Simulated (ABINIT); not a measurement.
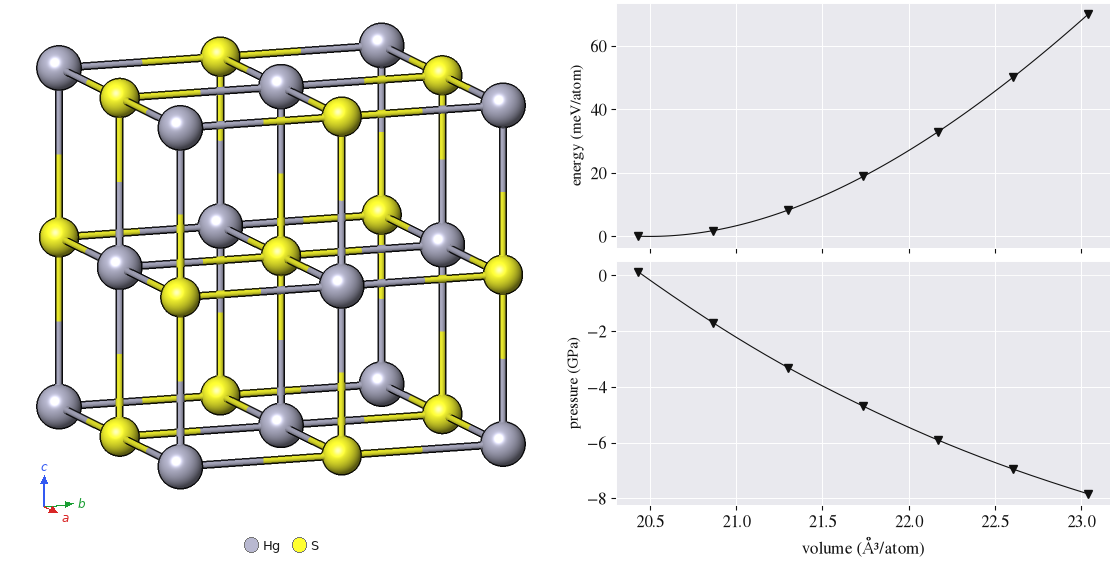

How it was computed, with ABINIT 10.8.3: plane-wave DFT, no spin polarisation; energies at scaled volumes of the given cell, shape and fractions fixed, counted from the fit's minimum, third-order Birch-Murnaghan fit. Level: BP86 with D3.

- k mesh: 8×8×8
- occupations: Fermi–Dirac
- smearing width: 0.05 eV
- potentials: JTH PAW PBE v2.0
- wave cutoff: 544.2 eV
- program settings: ecut fine grid 1088.46 eV

Cell as given: a = 3.947 Å, b = 3.947 Å, c = 3.947 Å, α = 60.00°, β = 60.00°, γ = 60.00°; 2 atoms.

Energy and pressure against volume for HgS, space group Fm-3m (No. 225). The conventional cell is drawn beside the plot.

A third-order Birch–Murnaghan fit gives V0 = 20.50 Å³/atom, B0 = 91.9 GPa and B′ = 5.6. The energy rises from 0.07 meV/atom at volume 20.43 Å³/atom to 69.92 meV/atom at 23.04 Å³/atom. The pressure falls from 0.13 GPa at volume 20.43 Å³/atom to −7.84 GPa at 23.04 Å³/atom, and changes sign near 20.46 Å³/atom.

Keep in mind: the fit and the printed pressures don't fully agree, or the minimum lies near the end of the range; pressures at fixed basis lie under the slope of the energies; spin-orbit coupling left out, heavy elements.

Timing: the BP86+D3 equation of state behind this (2 atoms in its input) needed 2.7 min on one thread of Arm Neoverse V1. Launch command: `abinit run.abi > log 2>&1`. The host was shared, so the time is rough.
